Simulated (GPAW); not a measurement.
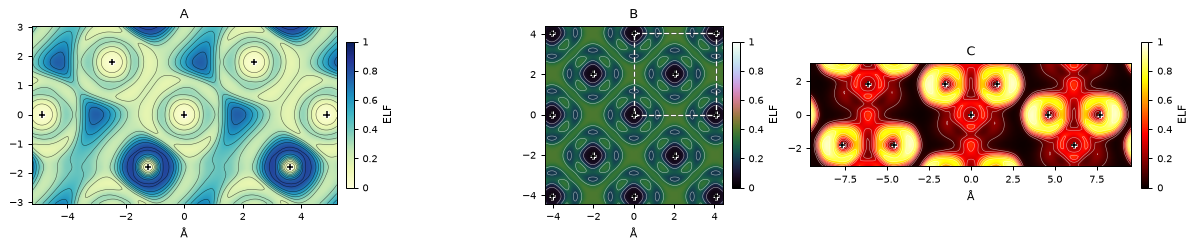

The ELF of 3 systems, each on a plane through atoms (crosses mark nuclei in the plane).

Level of theory: GPAW, Kohn-Sham DFT of a periodic cell, PBEsol, PAW data sets made by gpaw-setup for the functional.

System 1: Ta2N, the (110) plane of the conventional cell. Space group P-3m1; a cell that goes back to a database of computed crystals (as listed there, or changed since), not necessarily the ambient phase; computed pressure about −9 GPa in this cell.

```
CELL_PARAMETERS angstrom
3.11286 0.00000 0.00000
-1.55643 2.69582 0.00000
0.00000 0.00000 4.86984
ATOMIC_POSITIONS crystal
Ta 0.33333 0.66667 0.25471
Ta 0.66667 0.33333 0.74529
N 0.00000 0.00000 0.00000
```

System 2: W, the (010) plane of the conventional cell. Space group Fm-3m; computed pressure about −13 GPa in this cell.

```
W
1.0
     4.06000    0.00000    0.00000
     0.00000    4.06000    0.00000
     0.00000    0.00000    4.06000
W
4
Direct
  0.00000 0.00000 0.00000
  0.50000 0.50000 0.00000
  0.50000 0.00000 0.50000
  0.00000 0.50000 0.50000
```

System 3: MoS2, the (110) plane of the conventional cell. Space group R3m.

> Match each panel to its system.

Panel A is system 1, Ta2N: the plane holds Ta and N. Ta–N (2.18 Å): the ELF peaks at about 0.80 in the valence shell of N, 0.6 Å from its nucleus, and drops to about 0.25 between the two atoms: no localised pair shows between them. Panel B is system 2, W: the plane holds W. W–W (2.87 Å): the ELF is about 0.35 at the midpoint. Panel C is system 3, MoS2: the plane holds Mo and S. Mo–S (2.39 Å): the ELF peaks at about 0.80 in the valence shell of S, 0.9 Å from its nucleus, and is about 0.50 at the midpoint.

Time and hardware: 3 timed runs behind this (PBEsol single point) needed 13 s to 2.9 min of wall time each, on one thread of Arm Neoverse V2 or Intel Xeon 6975P-C (Granite Rapids). The hosts were shared with other jobs, which can slow a run.
